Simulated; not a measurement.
## MgZnO2: band-structure calculation (part 1 of 2)

System: MgZnO2 (R-3m, 4 atoms in the cell).
Method: DFT, HSE06, plane waves, PAW, no spin polarisation (unnamed code).

The structure derives from a Materials Project entry. The geometry comes from this level: r2SCAN (a point of a series of strains). It belongs to a series of runs on one base structure; here: hydrostatic strain -4.7%. Figures and captions count atoms from 1; the log counts them from 0 in places.

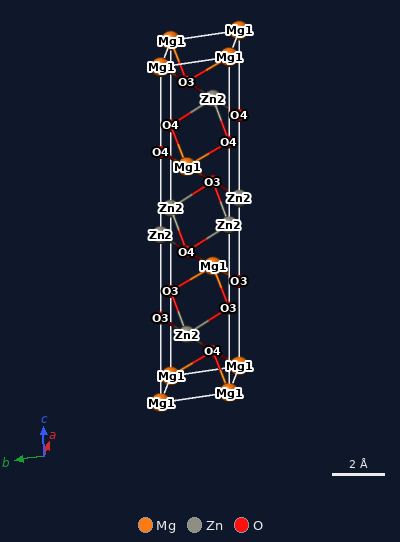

**Figure 1.** The input geometry (ball-and-stick view of the cell 3 times as large as that of the calculation, set on its symmetry axes, seen at an oblique angle; atoms are numbered from 1 in the order of the input).

**Input file**
```yaml
crystal:
  lattice:
    - [1.4296787607, 0.8254254174, 4.6453550872]
    - [-1.4296787607, 0.8254254174, 4.6453550872]
    - [0.0, -1.6508508347, 4.6453550872]
  atoms:
    - { symbol: Mg, position: [0.0, 0.0, 0.0] }
    - { symbol: Zn, position: [0.5, 0.5, 0.5] }
    - { symbol: O, position: [0.2529183616, 0.2529183616, 0.2529183616] }
    - { symbol: O, position: [0.7470816384, 0.7470816384, 0.7470816384] }
kpoints:
  mp_grid: { grid: [6, 6, 6] }
  band_path:
    path:
      - [0.0, 0.0, 0.0]
      - [0.5, 0.5, 0.5]
      - [0.8122845701, 0.1877154299, 0.5]
      - [0.5, -0.1877154299, 0.1877154299]
      - [0.5, 0.0, 0.0]
      - [0.343857715, -0.343857715, 0.0]
      - [0.656142285, 0.0, 0.343857715]
      - [0.5, 0.0, 0.5]
    npoints: 1
hamiltonian:
  xc: hse06
scf:
  occupations: { method: fixed }
  n_extra_bands: 5
output:
  forces: true
  stress: true
  eigenvalues: true
  write_density: true
  write_potential: true
  elf: true
  volumetric_format: npy
```

Hardware: 4 threads of Intel Xeon @ 2.50GHz (Skylake/Cascade Lake), 189 GiB of memory available, shared host.

Run as:
```bash
dft run input.yaml --threads 4 --pin off --max-ram 4608MiB --backend cpu --events-out ev --progress --plain --runs-dir out
```

**Log**
```
Warning: output.stress: scf.convergence.dr2_threshold = 1e-7 eV (the SCF's general default) is looser than the 4e-10 eV advised for a printed stress (1e-10 eV for each atom of the cell: 4). What an SCF threshold leaves in a stress goes as its square root, and in the free energy as the threshold itself, and one threshold admits the most on a small cell: of the crystals measured, under no hybrid functional and no lock of the moments, on runs that ended without the residual-converged pass, on stresses that held no estimate of that error, the worst erred by over 100 MPa in a component at 1e-7 eV an atom and by under 5 at 1e-10. Set scf.convergence.dr2_threshold to 4e-10 eV or tighter. The threshold is an SCF's pass mark: one that does not reach it within its budget of iterations ends unconverged, or closes short of it on a stop that the run arms, and scf.convergence.dr2_threshold's page says what that costs each kind of run
Warning: output.stress: scf.exx.energy_threshold = 1e-6 eV is looser than the 4e-8 eV advised for a stress under a hybrid functional (1e-8 eV for each atom of the cell: 4). Every SCF of the exchange loop can meet its threshold on dr2 while the loop round them stops early: no threshold on dr2 bounds what that leaves in the stress. Set scf.exx.energy_threshold to 4e-8 eV or tighter. The threshold is the loop's pass mark: a loop that does not reach it within its budget of cycles ends unconverged, and scf.exx.energy_threshold's page has the law
basis.fft_grid_basis auto: the FFT boxes are laid along the combinations [[1, -1, 0], [0, 1, 0], [0, -1, 1]] of the cell's own vectors, 2.859, 4.930 and 2.859 Å long. The dense box has 20×36×20 points. Along the cell's own vectors, as sized, it would have 36×36×36, 3.24 times as many. Of the 12 symmetry operations that the crystal satisfies within crystal.symmetry.tolerance (time reversal apart; of a slab, those that keep its plane) the dense box along the cell's own vectors carries 12, and the one as laid loses 8 of those. basis.fft_grid_basis: typed keeps the cell's own vectors: state it where this run's energies or levels are differenced outside the engine with another run's, or held beside a run that keeps those vectors. Those combinations have planes normal to reciprocal vector 3, as the cell's own vectors have. Each planar average written beside output.write_density, output.write_potential has a row for each plane of the box: 20. The volumetric files lie along those combinations, not along the cell's own vectors: a cube or XSF file states them, and fields.json those of NumPy files.
scf.n_extra_bands = 5 over 17 filled bands (N_el = 34.0): the run solves 22 bands
Engine: dft, x86_64-unknown-linux-gnu
Pseudopotentials: kind: paw
Pseudopotential: Mg, paw, valence charge 10, recommended cutoff 420 eV (normal), Mg.paw
Pseudopotential: Zn, paw, valence charge 12, recommended cutoff 420 eV (normal), Zn.paw
Pseudopotential: O, paw, valence charge 6, recommended cutoff 420 eV (normal), O.paw
Functional definition: HSE06
  parameter a = 0.25
  parameter omega = 0.11/bohr
  exchange = pbe_x - a*pbe_x_sr(omega) + a*exact_x_sr(omega)
  correlation = pbe_c
davidson cushion auto → on  (no smearing: the cushion is to keep the highest requested band from converging to the state above it; pin scf.eigensolver.cushion to override)
Crystal: 4 atoms, lattice volume = 32.892 Å³
Basis set: ecut = 420 eV, 663 PW (Γ), FFT grids on a1−a2, a2, −a2+a3, exchange–correlation on 40×72×40 points (8 copies of the dense FFT grid, shifted against one another)
Bands: 22, of which v1, the nominal top of the filled ones, is band 17 counted from 1 (16 counted from 0)
Symmetry: 12 space group operations
Space group: R-3m (ITA 166), of the structure as read, at distance tolerance 3.2e-5 Å
k-points: 32 of 216
Non-local potential: Mg, projectors of the file, l = 0: 3, l = 1: 2, l = 2: 1
Non-local potential: Zn, projectors of the file, l = 0: 2, l = 1: 2, l = 2: 3, l = 3: 1
Non-local potential: O, projectors of the file, l = 0: 2, l = 1: 2, l = 2: 1
PAW form: soft (Blöchl's): semilocal exchange-correlation on the pseudo side does not see the compensation charge
PAW frozen core: Mg, regenerated for the run's functional, and the local potential with it (the file was generated under x = pbe(κ = 0.804, μ = 0.2195149727645171), c = pbe(β = 0.06672455060314922))
PAW frozen core: Zn, regenerated for the run's functional, and the local potential with it (the file was generated under x = pbe(κ = 0.804, μ = 0.2195149727645171), c = pbe(β = 0.06672455060314922))
PAW frozen core: O, regenerated for the run's functional, and the local potential with it (the file was generated under x = pbe(κ = 0.804, μ = 0.2195149727645171), c = pbe(β = 0.06672455060314922))
PAW one-centre angular grid: Mg, 110 points (default); XC on 96 Gauss nodes
PAW one-centre angular grid: Zn, 590 points (default); XC on 64 Gauss nodes
PAW one-centre angular grid: O, 110 points (default); XC on 96 Gauss nodes
Initial density: superposition of atomic densities (neutral atoms: chi_scale 0, normalization atom), corrected by the library's trained network
Initial wavefunctions: pseudopotential atomic-orbital guess
Functional: x = pbe(κ = 0.804, μ = 0.2195149727645171), c = pbe(β = 0.06672455060314922), warm-up for x = pbe(κ = 0.804, μ = 0.2195149727645171) + 0.25 (exact − pbe) at short range (hse, ω = 0.20786987370883472 Å⁻¹), c = pbe(β = 0.06672455060314922); HSE06 as pw.x's `hse` composes it (authors' and Libxc's form: `xc: wpbeh`)
SCF iter   1: F=—  HF=-6379.944957 eV  |F-HF|=—  |Δ(HF+E_count)|=         —  Δρ=3.01e-3  dr2=2.08e-3  ethr=1.77e-3  ⟨swp⟩=8.2  Hψ=3317  notcnv=0
preconditioner: auto → none  [insulator: Δε(μ)=3.726 eV  Ē_g=16.522 eV  n_scr=16 (ndim 8)  ℏωp=33.0 eV  f_vac=0.000]
SCF iter   2: F=-6379.944488 eV  HF=-6379.945313 eV  |F-HF|=8.25e-4  |Δ(HF+E_count)|=   3.55e-4  Δρ=1.86e-3  dr2=7.19e-4  ethr=6.13e-6  ⟨swp⟩=4.4  Hψ=2541  notcnv=0  defer=1
SCF 1 stopped early in 2 iterations: F = -6379.944488 eV  dr2 = 7.19e-4
  greatest PAW one-centre occupation: 1.000 electrons in one spin orbital (limit 2), on the Mg atom at site 0 (counted from 0), in its partial waves of l = 0
Initial density: handed on by an earlier stage of this run
Initial wavefunctions: those handed on with the density
Functional: x = pbe(κ = 0.804, μ = 0.2195149727645171) + 0.25 (exact − pbe) at short range (hse, ω = 0.20786987370883472 Å⁻¹), c = pbe(β = 0.06672455060314922); HSE06 as pw.x's `hse` composes it (authors' and Libxc's form: `xc: wpbeh`)
Exchange kernel: α = 0.2500, screened, ω = 0.2079 Å⁻¹, Wigner–Seitz truncation, v(0) = 1040.5068 eV·Å³, q-mesh 6×6×6, nearest image of the exchange supercell L = 17.16 Å, pair-density grid 18×32×18, without the augmentation charges, whose exchange is taken in its separable form by FFT convolution over the k-point mesh (the finest that the files' search goes to), smooth part of the exact exchange by density-matrix convolution
Frozen-core exchange: fock
SCF iter   1: F=—  HF=-6380.310255 eV  |F-HF|=—  |Δ(HF+E_count)|=         —  Δρ=2.01e-2  dr2=6.35e-2  ethr=2.12e-5  ⟨swp⟩=5.1  Hψ=3075  notcnv=0
preconditioner: auto → none  [insulator: Δε(μ)=5.704 eV  Ē_g=19.487 eV  n_scr=16 (ndim 8)  ℏωp=33.0 eV  f_vac=0.000]
SCF iter   2: F=—  HF=-6380.289272 eV  |F-HF|=—  |Δ(HF+E_count)|=   2.10e-2  Δρ=3.87e-3  dr2=4.17e-3  ethr=2.12e-5  ⟨swp⟩=4.0  Hψ=2415  notcnv=0
SCF iter   3: F=—  HF=-6380.300574 eV  |F-HF|=—  |Δ(HF+E_count)|=   1.13e-2  Δρ=5.20e-3  dr2=3.65e-3  ethr=8.15e-6  ⟨swp⟩=4.0  Hψ=2433  notcnv=0
SCF iter   4: F=—  HF=-6380.299844 eV  |F-HF|=—  |Δ(HF+E_count)|=   7.30e-4  Δρ=1.65e-3  dr2=5.37e-4  ethr=8.15e-6  ⟨swp⟩=3.0  Hψ=1671  notcnv=0
iter 5 solved again at ethr=8.62e-9 eV; its pass at ethr=1.01e-6 eV (dr2=2.93e-6 eV) is discarded
SCF iter   5: F=—  HF=-6380.299818 eV  |F-HF|=—  |Δ(HF+E_count)|=   2.59e-5  Δρ=1.56e-4  dr2=2.88e-5  ethr=8.62e-9  ⟨swp⟩=4.0  Hψ=3802  notcnv=0
eigensolver tolerance schedule calibrated: the retry pair's looser diagonalisation under-reported the residual by θ = 0.36 (0.18/decade); ethr = c·dr2/N_el runs at the constant in force after the calibration composes with the one it found (an armed cap, an earlier calibration), c = 3.2e-2
SCF iter   6: F=—  HF=-6380.300245 eV  |F-HF|=—  |Δ(HF+E_count)|=   4.27e-4  Δρ=4.83e-4  dr2=3.80e-5  ethr=4.39e-9  ⟨swp⟩=4.8  Hψ=2769  notcnv=0
SCF iter   7: F=-6380.300219 eV  HF=-6380.300219 eV  |F-HF|=7.31e-8  |Δ(HF+E_count)|=   2.61e-5  Δρ=5.45e-5  dr2=8.60e-7  ethr=4.39e-9  ⟨swp⟩=4.1  Hψ=2626  notcnv=0
SCF 2 stopped early in 7 iterations: F = -6380.300219 eV  dr2 = 8.60e-7
  Residual-converged pass: ⟨swp⟩=3.0  Hψ=1550  notcnv=0  max |occ|·‖R‖ = 6.5e-6 eV (tolerance 6.7e-6 eV)  dr2=8.61e-7  dr2_onsite=1.02e-7  max |Δocc| = 0.0e0
hybrid outer 1: dexx = +1.399e-2 eV, tail = 9.04e-5 eV
Exchange kernel: α = 0.2500, screened, ω = 0.2079 Å⁻¹, Wigner–Seitz truncation, v(0) = 1040.5068 eV·Å³, q-mesh 6×6×6, nearest image of the exchange supercell L = 17.16 Å, pair-density grid 18×32×18, without the augmentation charges, whose exchange is taken in its separable form by FFT convolution over the k-point mesh (the finest that the files' search goes to), smooth part of the exact exchange by density-matrix convolution
Frozen-core exchange: fock
SCF iter   1: F=—  HF=-6380.299518 eV  |F-HF|=—  |Δ(HF+E_count)|=         —  Δρ=7.49e-5  dr2=1.20e-6  ethr=1.33e-6  ⟨swp⟩=2.8  Hψ=1607  notcnv=0
preconditioner: auto → none  [insulator: Δε(μ)=5.700 eV  Ē_g=19.365 eV  n_scr=16 (ndim 8)  ℏωp=33.0 eV  f_vac=0.000]
SCF iter   2: F=—  HF=-6380.299520 eV  |F-HF|=—  |Δ(HF+E_count)|=   2.26e-6  Δρ=3.06e-5  dr2=1.58e-7  ethr=1.04e-9  ⟨swp⟩=4.2  Hψ=2935  notcnv=0
SCF iter   3: F=—  HF=-6380.299520 eV  |F-HF|=—  |Δ(HF+E_count)|=   6.80e-8  Δρ=9.70e-6  dr2=1.35e-8  ethr=1.22e-10  ⟨swp⟩=4.0  Hψ=2407  notcnv=0
SCF iter   4: F=-6380.299520 eV  HF=-6380.299520 eV  |F-HF|=1.47e-9  |Δ(HF+E_count)|=   4.63e-8  Δρ=2.33e-6  dr2=1.86e-9  ethr=1.12e-11  ⟨swp⟩=4.1  Hψ=2466  notcnv=0  defer=1
SCF 3 converged in 4 iterations: F = -6380.299520 eV  dr2 = 1.86e-9
  Residual-converged pass: ⟨swp⟩=3.0  Hψ=1543  notcnv=0  max |occ|·‖R‖ = 6.2e-7 eV (tolerance 6.3e-7 eV)  dr2=1.86e-9  dr2_onsite=4.37e-10  max |Δocc| = 0.0e0
hybrid outer 2: dexx = +9.232e-7 eV, tail = 2.96e-8 eV, Δε = 4.52e-3 eV (about 1.25e-4 eV left of the loop's levels), ΔF = 5.20e-3 eV/Å (tail 1.08e-3)
Exchange kernel: α = 0.2500, screened, ω = 0.2079 Å⁻¹, Wigner–Seitz truncation, v(0) = 1040.5068 eV·Å³, q-mesh 6×6×6, nearest image of the exchange supercell L = 17.16 Å, pair-density grid 18×32×18, without the augmentation charges, whose exchange is taken in its separable form by FFT convolution over the k-point mesh (the finest that the files' search goes to), smooth part of the exact exchange by density-matrix convolution
Frozen-core exchange: fock
SCF iter   1: F=—  HF=-6380.299520 eV  |F-HF|=—  |Δ(HF+E_count)|=         —  Δρ=3.25e-6  dr2=2.79e-9  ethr=4.36e-10  ⟨swp⟩=3.3  Hψ=1659  notcnv=0
preconditioner: auto → none  [insulator: Δε(μ)=5.699 eV  Ē_g=19.365 eV  n_scr=16 (ndim 8)  ℏωp=33.0 eV  f_vac=0.000]
SCF iter   2: F=-6380.299520 eV  HF=-6380.299520 eV  |F-HF|=8.91e-11  |Δ(HF+E_count)|=   1.04e-9  Δρ=1.05e-6  dr2=1.25e-10  ethr=2.55e-12  ⟨swp⟩=4.0  Hψ=2547  notcnv=0
SCF 4 converged in 2 iterations: F = -6380.299520 eV  dr2 = 1.25e-10
  Residual-converged pass: ⟨swp⟩=2.2  Hψ=1251  notcnv=0  max |occ|·‖R‖ = 6.9e-7 eV (tolerance 7.0e-7 eV)  dr2=1.25e-10  dr2_onsite=1.02e-10  max |Δocc| = 0.0e0
```

Cost: the HSE06 single point behind this (4 atoms in its input) needed 3 min on 4 threads of Intel Xeon at 2.5 GHz (Skylake/Cascade Lake). The machine was shared, and the unnamed code was a development build.
